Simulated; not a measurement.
**Si$_{16}$C$_{16}$F (cell with a defect): density, localisation and related maps**

Input file:

```
crystal:
  lattice:
    - [-4.3797259407, -4.3797259407, 4.3797259407]
    - [4.3797259407, -4.3797259407, -4.3797259407]
    - [4.3797259407, 4.3797259407, 4.3797259407]
  atoms:
    - { symbol: Si, position: [0.25, 0.75, 0.25] }
    - { symbol: Si, position: [0.0, 0.75, 0.5], spin: 0.091 }
    - { symbol: Si, position: [0.5, 0.5, 0.25] }
    - { symbol: Si, position: [0.25, 0.5, 0.5] }
    - { symbol: Si, position: [0.0, 0.5, 0.75] }
    - { symbol: Si, position: [0.75, 0.75, 0.75] }
    - { symbol: Si, position: [0.5, 0.75, 0.0] }
    - { symbol: Si, position: [0.0, 0.0, 0.25], spin: 0.091 }
    - { symbol: Si, position: [0.75, 0.25, 0.25] }
    - { symbol: Si, position: [0.5, 0.25, 0.5] }
    - { symbol: Si, position: [0.25, 0.25, 0.75], spin: 0.091 }
    - { symbol: Si, position: [0.0, 0.25, 0.0] }
    - { symbol: Si, position: [0.75, 0.5, 0.0] }
    - { symbol: Si, position: [0.75, 0.0, 0.5], spin: 0.091 }
    - { symbol: Si, position: [0.5, 0.0, 0.75] }
    - { symbol: Si, position: [0.25, 0.0, 0.0] }
    - { symbol: C, position: [0.25, 0.5, 0.25] }
    - { symbol: C, position: [0.0, 0.5, 0.5] }
    - { symbol: C, position: [0.5, 0.25, 0.25] }
    - { symbol: C, position: [0.25, 0.25, 0.5], spin: 0.091 }
    - { symbol: C, position: [0.0, 0.25, 0.75], spin: 0.091 }
    - { symbol: C, position: [0.75, 0.5, 0.75] }
    - { symbol: C, position: [0.5, 0.5, 0.0] }
    - { symbol: C, position: [1.0, 0.75, 0.25], spin: 0.091 }
    - { symbol: C, position: [0.75, 0.0, 0.25], spin: 0.091 }
    - { symbol: C, position: [0.5, 0.0, 0.5] }
    - { symbol: C, position: [0.25, 0.0, 0.75], spin: 0.091 }
    - { symbol: C, position: [0.0, 0.0, 0.0] }
    - { symbol: C, position: [0.75, 0.25, 0.0] }
    - { symbol: C, position: [0.75, 0.75, 0.5], spin: 0.091 }
    - { symbol: C, position: [0.5, 0.75, 0.75] }
    - { symbol: C, position: [0.25, 0.75, 0.0] }
    - { symbol: F, position: [0.0, 0.0, 0.5], spin: 0.091 }
  host:
    lattice:
      - [0.0, 2.1898629703, 2.1898629703]
      - [2.1898629703, 0.0, 2.1898629703]
      - [2.1898629703, 2.1898629703, 0.0]
    atoms:
      - { symbol: Si, position: [0.25, 0.25, 0.25] }
      - { symbol: C, position: [0.0, 0.0, 0.0] }
basis:
  ecutwfc: 420
  xc_grid: 2
kpoints:
  mp_grid: { grid: [2, 2, 2], shift: [0.5, 0.5, 0.5] }
hamiltonian:
  xc: pbe
scf:
  occupations: { method: gaussian, width: 0.01 }
output:
  forces: true
  stress: false
  eigenvalues: true
  populations: true
  charged_corrections:
    defect_position: [0.0, 0.0, 0.5]
    epsilon: [[10.3878, 0.0, 0.0], [0.0, 10.3878, 0.0], [0.0, 0.0, 10.3878]]
  write_density: true
  write_potential: true
  elf: true
  volumetric_format: npy
magnetization:
  spin_polarized: true
relax:
  adjacent_minimum: "off"
  f_tol: 0.025
  max_steps: 45
```

Run with:

```sh
dft run input.yaml --threads 4 --pin off --max-ram 6144MiB --backend cpu --events-out ev --progress --plain --runs-dir out
```

The fields are those of the relaxed geometry.

Spin-polarised.

The calculation used an electronic-structure code, DFT PBE, scalar-relativistic, plane waves, PAW.

Core electrons are frozen (PAW), and the valence fields are smoothed inside the atomic spheres.

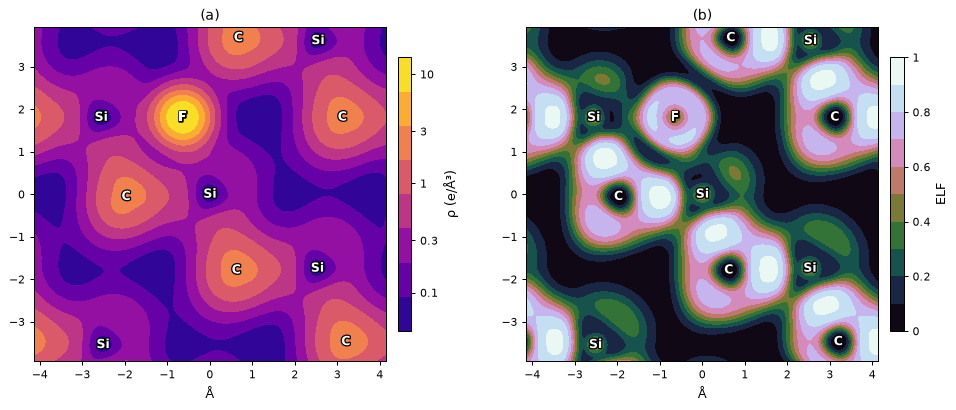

Figure 1. (a) valence charge density (pseudo); (b) electron localisation function on the (001) plane of the calculation cell.

Interpret the plot.

- The plane passes through Si, C and F nuclei.
- Si–C (1.86 Å): the density is about 0.91 e/Å³ at the midpoint; the ELF peaks at about 0.95 between the atoms.
- Si–F (1.92 Å): ρ at the midpoint is about 0.52 e/Å³; the ELF peaks at about 0.85 in the valence shell of F, 0.6 Å from its nucleus, and is about 0.45 at the midpoint.
- Si–C (1.96 Å): the density is about 0.8 e/Å³ at the midpoint; the ELF peaks at about 0.95 between the atoms.
- Between the atoms the lowest density in this plane is 0.04 e/Å³.

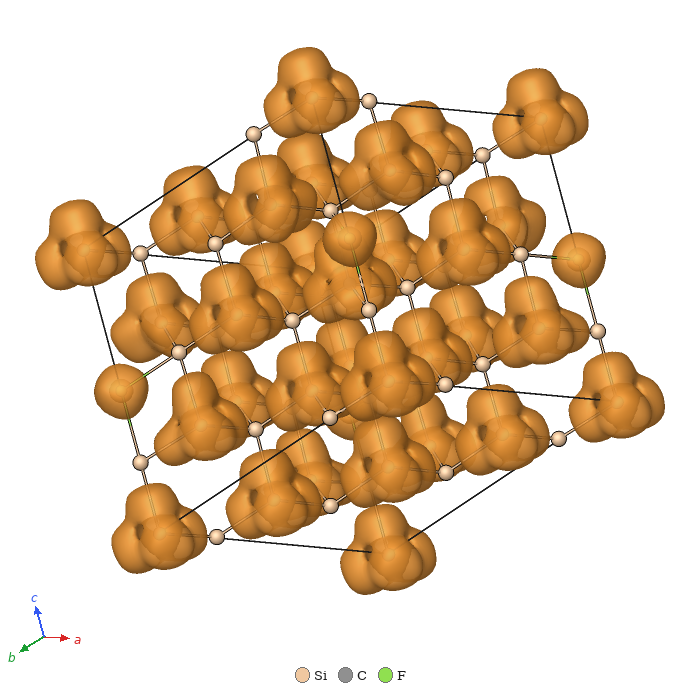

Figure 2. Isosurface of the electron localisation function at 0.7 (orange), seen at an oblique angle. Core shells and regions of very low density are left out. Sticks mark near contacts.

Where are the electrons localised?

The ELF exceeds this value in 16 regions on C in which the atom's valence shell and bonds are merged and one region wrapped around F (its valence shell), counted in one cell of 33 atoms. Any copies at cell faces, edges or corners count once.

Metal or insulator at this level of theory?

It has no gap at the Fermi level in this calculation.

Run time: the PBE relaxation behind this (33 atoms in its input) needed 48 s of wall time on 4 threads of Arm Neoverse V1, with a peak memory of 0.98 GiB. The machine was shared, and the program was a development build.
